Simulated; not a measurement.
The cell of CsPbF3 in space group Pm-3m. The cell is taken from coordinates from a relaxation with the program, DFT PBE, scalar-relativistic, plane waves, PAW.

```
CELL_PARAMETERS angstrom
4.90539 0.00000 0.00000
0.00000 4.90539 0.00000
0.00000 0.00000 4.90539
ATOMIC_POSITIONS crystal
Cs 0.50000 0.50000 0.50000
Pb 0.00000 0.00000 0.00000
F 0.50000 0.00000 0.00000
F 0.00000 0.50000 0.00000
F 0.00000 0.00000 0.50000
```

Bond valence s = exp((R0 − d)/b), R0 fitted to published crystal structures with b = 0.37 Å; R0 in Å: Cs+–F 2.283; Pb2+–F 2.042.

**Calculate the bond-valence sums (anions within 5 Å).**

| site | x, y, z | formal valence | bond-valence sum | difference |
| --- | --- | --- | --- | --- |
| Cs1 | 0.500, 0.500, 0.500 | +1 | 0.49 | -0.51 |
| Pb1 | 0.000, 0.000, 0.000 | +2 | 1.98 | -0.02 |
| F1 | 0.500, 0.000, 0.000 | −1 | 0.82 | -0.18 |

The global instability index (root mean square of the differences over all atoms) is 0.27 v.u.: above 0.2, which by the usual rule of thumb marks a strained structure, or a parameter that doesn't suit the bond. Cells relaxed with PBE tend to have slightly long bonds, which would lower such sums; a cell held at other lengths needn't follow.

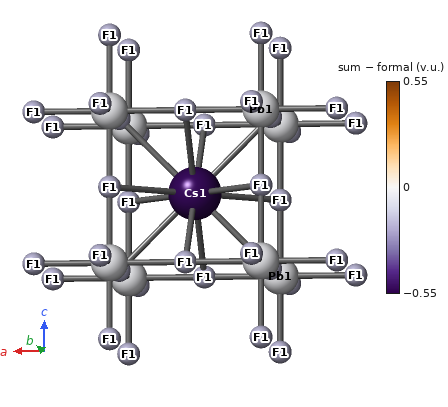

Atoms coloured by sum less the size of the formal valence, view from a free direction.

Timing: a run of the PBE cell relaxation behind this (5 atoms in its input) needed 10 s of wall time on one thread of Arm Neoverse V1. Command: `dft run input.yaml --threads 1 --pin off --max-ram 2560MiB --backend cpu --events-out ev --progress --plain --runs-dir out`. The host was shared, so the time is rough. The program was a development build.
